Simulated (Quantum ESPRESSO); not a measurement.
**InSe: single-point calculation**

System: InSe (R3m, 4 atoms in the cell).
Method: Kohn-Sham DFT of a periodic cell, LDA, PseudoDojo 0.4.1 SR LDA standard, no spin polarisation (Quantum ESPRESSO 7.5).

The structure derives from an entry of the Crystallography Open Database. The volume is scaled by 0.98.

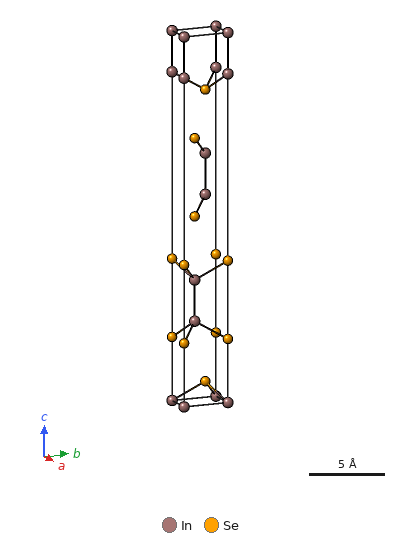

**Figure 1.** The structure (ball-and-stick view of the cell 3 times as large as that of the calculation, set on its symmetry axes, seen slightly off an axis). Near neighbours in the crystal (not all of them lie inside the picture): In has 1 In at 2.80 Å and 3 Se at 2.62 Å; Se has 3 In at 2.62 Å.

**Summary**

- outcome: converged
- space group (tolerance 0.01 Å): R3m (160)
- electrons treated: 58
- free energy: −10202.2818 eV
- Fermi energy: 7.749 eV
- gap on the k-point mesh: 0.26 eV
- pressure: −0.26 GPa
- largest force (length of the vector): 0.305 eV/Å
- hardware: 1 thread of Intel Xeon (Sapphire Rapids), 16 GiB of memory available, shared host
- wall time: 3.8 min
- peak memory: 0.26 GiB

**Remarks**

Points of doubt noted for this run: coarse mesh.

**Input file**
```
&CONTROL
  calculation = 'scf'
  prefix = 'pwscf'
  outdir = './tmp'
  pseudo_dir = './pseudo'
  tprnfor = .true.
  tstress = .true.
  disk_io = 'nowf'
/
&SYSTEM
  ibrav = 0
  nat = 4
  ntyp = 2
  ecutwfc = 86
  nbnd = 39
  occupations = 'smearing'
  smearing = 'fd'
  degauss = 0.00367493
/
&ELECTRONS
  conv_thr = 8d-10
  electron_maxstep = 120
  mixing_beta = 0.5
/
ATOMIC_SPECIES
In   114.8180 In.upf
Se    78.9710 Se.upf
CELL_PARAMETERS angstrom
   1.9865767768    1.1469506368    8.3833539979
  -1.9865767768    1.1469506368    8.3833539979
   0.0000000000   -2.2939012737    8.3833539979
ATOMIC_POSITIONS crystal
In     0.8886000000    0.8886000000    0.8886000000
In     0.0000000000    0.0000000000    0.0000000000
Se     0.1719000000    0.1719000000    0.1719000000
Se     0.3835000000    0.3835000000    0.3835000000
K_POINTS automatic
4 4 4 0 0 0
```

Command:
```bash
OMP_NUM_THREADS=1 pw.x -in pw.in > pw.out
```

**Log**
```
This program is part of the open-source Quantum ESPRESSO suite
     for quantum simulation of materials; please cite
         "P. Giannozzi et al., J. Phys.:Condens. Matter 21 395502 (2009);
         "P. Giannozzi et al., J. Phys.:Condens. Matter 29 465901 (2017);
         "P. Giannozzi et al., J. Chem. Phys. 152 154105 (2020);
          URL
     in publications or presentations arising from this work. More details at

     Message from routine setup:
     using ibrav=0 with symmetry is DISCOURAGED, use correct ibrav instead

     G-vector sticks info
     --------------------
     sticks:   dense  smooth     PW     G-vecs:    dense   smooth      PW
     Sum        3289    3289    949                83361    83361   13047

     Using Slab Decomposition

     bravais-lattice index     =            0
     lattice parameter (alat)  =      16.4246  a.u.
     unit-cell volume          =     773.4206 (a.u.)^3
     number of atoms/cell      =            4
     number of atomic types    =            2
     number of electrons       =        58.00
     number of Kohn-Sham states=           39
     kinetic-energy cutoff     =      86.0000  Ry
     charge density cutoff     =     344.0000  Ry
     scf convergence threshold =      8.0E-10
     mixing beta               =       0.5000
     number of iterations used =            8  plain     mixing
     Exchange-correlation= SLA  PW   NOGX NOGC
                           (   1   4   0   0   0   0   0)

     celldm(1)=  16.424602  celldm(2)=   0.000000  celldm(3)=   0.000000
     celldm(4)=   0.000000  celldm(5)=   0.000000  celldm(6)=   0.000000

     crystal axes: (cart. coord. in units of alat)
               a(1) = (   0.228565   0.131962   0.964544 )
               a(2) = (  -0.228565   0.131962   0.964544 )
               a(3) = (   0.000000  -0.263924   0.964544 )

     reciprocal axes: (cart. coord. in units 2 pi/alat)
               b(1) = (  2.187563  1.262990  0.345587 )
               b(2) = ( -2.187563  1.262990  0.345587 )
               b(3) = ( -0.000000 -2.525981  0.345587 )

     PseudoPot. # 1 for In read from file:
     In.upf
     Pseudo is Norm-conserving + core correction, Zval = 13.0
     Generated using ONCVPSP code by D. R. Hamann
     Using radial grid of 1894 points,  6 beta functions with:
                l(1) =   0
                l(2) =   0
                l(3) =   1
                l(4) =   1
                l(5) =   2
                l(6) =   2

     PseudoPot. # 2 for Se read from file:
     Se.upf
     Pseudo is Norm-conserving + core correction, Zval = 16.0
     Generated using ONCVPSP code by D. R. Hamann
     Using radial grid of 1198 points,  6 beta functions with:
                l(1) =   0
                l(2) =   0
                l(3) =   1
                l(4) =   1
                l(5) =   2
                l(6) =   2

     atomic species   valence    mass     pseudopotential
     In               13.00   114.81800     In( 1.00)
     Se               16.00    78.97100     Se( 1.00)

      6 Sym. Ops. (no inversion) found

   Cartesian axes

     site n.     atom                  positions (alat units)
         1        In     tau(   1) = (  -0.0000000  -0.0000000   2.5712801  )
         2        In     tau(   2) = (   0.0000000   0.0000000   0.0000000  )
         3        Se     tau(   3) = (  -0.0000000  -0.0000000   0.4974151  )
         4        Se     tau(   4) = (   0.0000000  -0.0000000   1.1097073  )

     number of k points=    13  Fermi-Dirac smearing, width (Ry)=  0.0037
                       cart. coord. in units 2pi/alat
        k(    1) = (   0.0000000   0.0000000   0.0000000), wk =   0.0312500
        k(    2) = (  -0.0000000  -0.6314951   0.0863967), wk =   0.1875000
        k(    3) = (   0.0000000   1.2629903  -0.1727933), wk =   0.0937500
        k(    4) = (  -0.5468908  -0.3157476   0.1727933), wk =   0.1875000
        k(    5) = (  -0.5468908   1.5787378  -0.0863967), wk =   0.3750000
        k(    6) = (  -0.5468908   0.9472427   0.0000000), wk =   0.1875000
        k(    7) = (   1.0937817   0.6314951  -0.3455866), wk =   0.0937500
        k(    8) = (  -0.0000000   0.0000000   0.2591900), wk =   0.0625000
        k(    9) = (   0.0000000   1.8944854   0.0000000), wk =   0.1875000
        k(   10) = (   0.0000000   1.2629903   0.0863967), wk =   0.1875000
        k(   11) = (   1.6406725   0.9472427  -0.2591900), wk =   0.1875000
        k(   12) = (   1.6406725   0.3157476  -0.1727933), wk =   0.1875000
        k(   13) = (   0.0000000   0.0000000  -0.5183799), wk =   0.0312500

     Dense  grid:    83361 G-vectors     FFT dimensions: ( 100, 100, 100)

     Initial potential from superposition of free atoms

     starting charge      57.9941, renormalised to      58.0000
     Starting wfcs are   36 randomized atomic wfcs +    3 random wfcs

     Self-consistent Calculation

     iteration #  1     ecut=    86.00 Ry     beta= 0.50
     Davidson diagonalization with overlap
     ethr =  1.00E-02,  avg # of iterations =  5.4

     Threshold (ethr) on eigenvalues was too large:
     Diagonalizing with lowered threshold

     Davidson diagonalization with overlap
     ethr =  2.23E-04,  avg # of iterations =  3.4

     total energy              =    -749.81920505 Ry
     estimated scf accuracy    <       0.12616740 Ry

     iteration #  2     ecut=    86.00 Ry     beta= 0.50
     Davidson diagonalization with overlap
     ethr =  2.18E-04,  avg # of iterations =  4.2

     total energy              =    -749.82844663 Ry
     estimated scf accuracy    <       0.11233831 Ry

     iteration #  3     ecut=    86.00 Ry     beta= 0.50
     Davidson diagonalization with overlap
     ethr =  1.94E-04,  avg # of iterations =  2.1

     total energy              =    -749.85198438 Ry
     estimated scf accuracy    <       0.01512900 Ry

     iteration #  4     ecut=    86.00 Ry     beta= 0.50
     Davidson diagonalization with overlap
     ethr =  2.61E-05,  avg # of iterations =  1.7

     total energy              =    -749.85381412 Ry
     estimated scf accuracy    <       0.00057445 Ry

     iteration #  5     ecut=    86.00 Ry     beta= 0.50
     Davidson diagonalization with overlap
     ethr =  9.90E-07,  avg # of iterations =  6.4

     total energy              =    -749.85386880 Ry
     estimated scf accuracy    <       0.00004825 Ry

     iteration #  6     ecut=    86.00 Ry     beta= 0.50
     Davidson diagonalization with overlap
     ethr =  8.32E-08,  avg # of iterations =  2.0

     total energy              =    -749.85388018 Ry
     estimated scf accuracy    <       0.00000846 Ry

     iteration #  7     ecut=    86.00 Ry     beta= 0.50
     Davidson diagonalization with overlap
     ethr =  1.46E-08,  avg # of iterations =  2.2

     total energy              =    -749.85388210 Ry
     estimated scf accuracy    <       0.00000036 Ry

     iteration #  8     ecut=    86.00 Ry     beta= 0.50
     Davidson diagonalization with overlap
     ethr =  6.14E-10,  avg # of iterations =  4.2

     total energy              =    -749.85388220 Ry
     estimated scf accuracy    <       0.00000006 Ry

     iteration #  9     ecut=    86.00 Ry     beta= 0.50
     Davidson diagonalization with overlap
     ethr =  9.85E-11,  avg # of iterations =  2.0

     total energy              =    -749.85388221 Ry
     estimated scf accuracy    <          6.5E-09 Ry

     iteration # 10     ecut=    86.00 Ry     beta= 0.50
     Davidson diagonalization with overlap
     ethr =  1.13E-11,  avg # of iterations =  2.1

     total energy              =    -749.85388221 Ry
     estimated scf accuracy    <          1.2E-09 Ry

     iteration # 11     ecut=    86.00 Ry     beta= 0.50
     Davidson diagonalization with overlap
     ethr =  2.14E-12,  avg # of iterations =  2.0

     End of self-consistent calculation

          k = 0.0000 0.0000 0.0000 ( 10391 PWs)   bands (ev):

   -40.0864 -40.0864 -40.0836 -40.0836 -40.0467 -40.0467 -40.0464 -40.0464
   -40.0335 -40.0323  -7.2190  -7.0224  -7.0224  -6.9335  -6.9335  -6.9145
    -6.9145  -6.7786  -6.7516  -6.7516  -6.1193  -5.6861   1.1419   4.0833
     5.9907   6.3088   6.3088   6.4043   6.4043   9.2242   9.5607  11.9461
    11.9461  12.7199  13.0319  13.0319  15.0760  16.1732  16.7951

          k =-0.0000-0.6315 0.0864 ( 10417 PWs)   bands (ev):

   -40.0864 -40.0862 -40.0836 -40.0835 -40.0467 -40.0467 -40.0465 -40.0464
   -40.0334 -40.0322  -7.2889  -7.1606  -7.1453  -7.0180  -6.9312  -6.8935
    -6.8795  -6.8018  -6.7544  -6.6466  -5.4765  -5.1480   1.4626   2.9939
     4.0089   5.5264   5.6886   5.8309   6.5602   9.5129   9.7339  11.5462
    11.7855  12.3418  13.9665  13.9853  14.2676  15.4320  16.0081

          k = 0.0000 1.2630-0.1728 ( 10430 PWs)   bands (ev):

   -40.0864 -40.0861 -40.0836 -40.0833 -40.0468 -40.0467 -40.0465 -40.0464
   -40.0333 -40.0321  -7.4027  -7.2957  -7.1426  -7.0204  -6.9472  -6.8566
    -6.8365  -6.8172  -6.7533  -6.5954  -4.7505  -4.5715   0.9900   1.7737
     4.0394   5.1508   5.2261   5.3289   5.8789   8.6897   9.4885  11.1412
    11.5023  12.3961  13.9292  13.9564  14.5045  15.0525  17.2517

          k =-0.5469-0.3157 0.1728 ( 10408 PWs)   bands (ev):

   -40.0864 -40.0862 -40.0836 -40.0835 -40.0467 -40.0467 -40.0465 -40.0464
   -40.0334 -40.0322  -7.2860  -7.1656  -7.1434  -7.0182  -6.9312  -6.8933
    -6.8795  -6.8025  -6.7543  -6.6466  -5.4598  -5.1663   1.5077   2.9225
     4.0554   5.3672   5.5954   5.9363   6.7878   9.3315   9.7350  11.6069
    11.8900  12.2336  13.9318  14.0508  14.3087  15.0442  16.1975

          k =-0.5469 1.5787-0.0864 ( 10428 PWs)   bands (ev):

   -40.0863 -40.0861 -40.0835 -40.0834 -40.0468 -40.0467 -40.0465 -40.0464
   -40.0333 -40.0321  -7.3816  -7.2897  -7.1424  -7.0371  -6.9251  -6.8709
    -6.8635  -6.8005  -6.7657  -6.6003  -4.7394  -4.5975   1.2639   2.0602
     3.9930   4.2335   4.4246   5.4896   6.1412   9.6803   9.8638  10.9153
    12.1107  12.6713  13.5181  14.1276  14.5576  15.5984  16.5063

          k =-0.5469 0.9472 0.0000 ( 10441 PWs)   bands (ev):

   -40.0863 -40.0861 -40.0835 -40.0834 -40.0468 -40.0467 -40.0465 -40.0464
   -40.0333 -40.0321  -7.3857  -7.2849  -7.1430  -7.0370  -6.9251  -6.8710
    -6.8636  -6.8000  -6.7659  -6.6002  -4.7672  -4.5687   1.3077   2.0155
     4.0110   4.1419   4.2633   5.7181   6.3190   9.5749  10.0215  10.4899
    11.8833  12.7736  13.7113  14.1195  14.8230  15.6147  16.3061

          k = 1.0938 0.6315-0.3456 ( 10438 PWs)   bands (ev):

   -40.0864 -40.0861 -40.0836 -40.0833 -40.0468 -40.0467 -40.0465 -40.0464
   -40.0333 -40.0321  -7.3935  -7.3061  -7.1415  -7.0209  -6.9470  -6.8562
    -6.8365  -6.8184  -6.7530  -6.5957  -4.6665  -4.6565   1.0555   1.6552
     4.2856   4.8810   5.0557   5.5271   6.0447   8.6525   9.5047  10.7810
    11.1122  11.9585  14.6214  14.8112  15.3583  15.7933  16.7851

          k =-0.0000 0.0000 0.2592 ( 10385 PWs)   bands (ev):

   -40.0864 -40.0864 -40.0836 -40.0836 -40.0467 -40.0467 -40.0464 -40.0464
   -40.0335 -40.0323  -7.2186  -7.0225  -7.0225  -6.9335  -6.9335  -6.9145
    -6.9145  -6.7861  -6.7515  -6.7515  -6.0594  -5.7478   1.3023   3.5819
     6.2642   6.2642   6.4524   6.4524   6.6393   8.7415   9.6151  11.8997
    11.8997  12.9614  13.1001  13.1001  15.3159  16.1296  16.5410

          k = 0.0000 1.8945 0.0000 ( 10391 PWs)   bands (ev):

   -40.0864 -40.0862 -40.0836 -40.0835 -40.0467 -40.0467 -40.0465 -40.0464
   -40.0334 -40.0322  -7.2810  -7.1735  -7.1414  -7.0181  -6.9312  -6.8934
    -6.8795  -6.8032  -6.7544  -6.6464  -5.4094  -5.2208   1.5043   3.1064
     4.1434   4.8327   5.6394   5.8858   6.8687   9.5596  10.0351  11.4415
    11.7552  12.2477  14.0879  14.1168  14.5113  15.2484  16.0137

          k = 0.0000 1.2630 0.0864 ( 10434 PWs)   bands (ev):

   -40.0864 -40.0861 -40.0836 -40.0833 -40.0468 -40.0467 -40.0465 -40.0464
   -40.0333 -40.0321  -7.3984  -7.3007  -7.1420  -7.0206  -6.9471  -6.8564
    -6.8365  -6.8178  -6.7532  -6.5955  -4.7246  -4.5979   1.0197   1.7180
     4.1186   5.1143   5.1234   5.4545   5.8657   8.9756   9.1644  10.9276
    11.4051  12.1458  14.1342  14.3929  14.8216  15.7793  16.8257

          k = 1.6407 0.9472-0.2592 ( 10401 PWs)   bands (ev):

   -40.0864 -40.0862 -40.0836 -40.0835 -40.0467 -40.0467 -40.0465 -40.0464
   -40.0334 -40.0322  -7.2776  -7.1778  -7.1406  -7.0184  -6.9311  -6.8933
    -6.8795  -6.8039  -6.7542  -6.6464  -5.3751  -5.2568   1.5505   3.0249
     4.2607   4.6794   5.5705   5.9669   7.0226   9.4486   9.9386  11.6040
    11.7782  12.1506  14.0130  14.1881  14.6123  15.0859  15.8920

          k = 1.6407 0.3157-0.1728 ( 10428 PWs)   bands (ev):

   -40.0863 -40.0861 -40.0835 -40.0834 -40.0468 -40.0467 -40.0465 -40.0464
   -40.0333 -40.0321  -7.3770  -7.2950  -7.1419  -7.0373  -6.9251  -6.8708
    -6.8634  -6.8010  -6.7656  -6.6004  -4.6835  -4.6544   1.2254   2.0996
     3.9421   4.3889   4.8656   4.9154   6.0213   9.4632  10.1518  11.4000
    12.1907  12.6264  12.9298  14.2975  14.6498  15.6636  16.4318

          k = 0.0000 0.0000-0.5184 ( 10366 PWs)   bands (ev):

   -40.0864 -40.0864 -40.0836 -40.0836 -40.0467 -40.0467 -40.0464 -40.0464
   -40.0335 -40.0323  -7.2183  -7.0226  -7.0226  -6.9334  -6.9334  -6.9145
    -6.9145  -6.7931  -6.7515  -6.7515  -5.9511  -5.8583   1.5116   3.1398
     6.2358   6.2358   6.4844   6.4844   7.6208   7.8767   9.6234  11.8577
    11.8577  13.1641  13.1641  13.2168  15.5743  16.2026  16.4329

     the Fermi energy is     7.7487 ev

!    total energy              =    -749.85388221 Ry
     estimated scf accuracy    <          2.6E-11 Ry
     smearing contrib. (-TS)   =      -0.00005934 Ry
     internal energy E=F+TS    =    -749.85382288 Ry

     The total energy is F=E-TS. E is the sum of the following terms:
     one-electron contribution =    -404.94354259 Ry
     hartree contribution      =     226.36986662 Ry
     xc contribution           =    -174.35442712 Ry
     ewald contribution        =    -396.92571979 Ry

     convergence has been achieved in  11 iterations

     Forces acting on atoms (cartesian axes, Ry/au):

     atom    1 type  1   force =     0.00000000   -0.00000000    0.01185606
     atom    2 type  1   force =     0.00000000    0.00000000   -0.01127652
     atom    3 type  2   force =    -0.00000000    0.00000000   -0.00349454
     atom    4 type  2   force =     0.00000000   -0.00000000    0.00291500

     Total force =     0.016983     Total SCF correction =     0.000013

     Computing stress (Cartesian axis) and pressure

          total   stress  (Ry/bohr**3)                   (kbar)     P=       -2.56
   0.00002793   0.00000000   0.00000000            4.11        0.00        0.00
  -0.00000000   0.00002793   0.00000000           -0.00        4.11        0.00
  -0.00000000   0.00000000  -0.00010815           -0.00        0.00      -15.91

=------------------------------------------------------------------------------=
   JOB DONE.
=------------------------------------------------------------------------------=
```

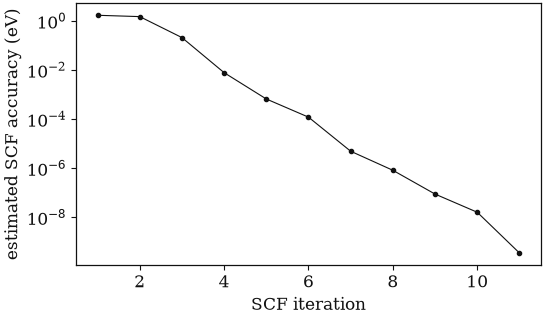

**Figure 2.** Convergence of the self-consistent field: estimated SCF accuracy against the iteration. The field takes 11 iterations in all.

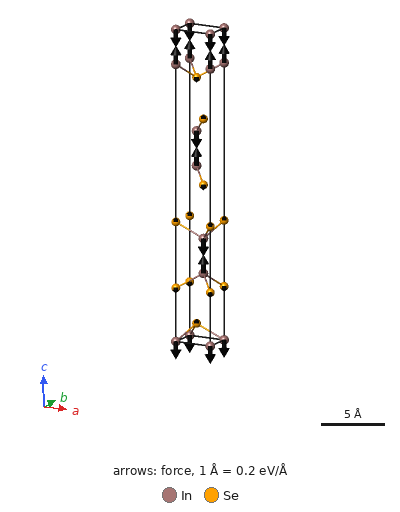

**Figure 3.** Forces on the atoms as black arrows (ball-and-stick view of the cell 3 times as large as that of the calculation, set on its symmetry axes, seen slightly off an axis). The largest act on In1 (0.30 eV/Å); In2 (0.29 eV/Å). Atoms are counted from 1 in the order of the input and aren't labelled in the picture. The geometry is not a stationary point of this energy.
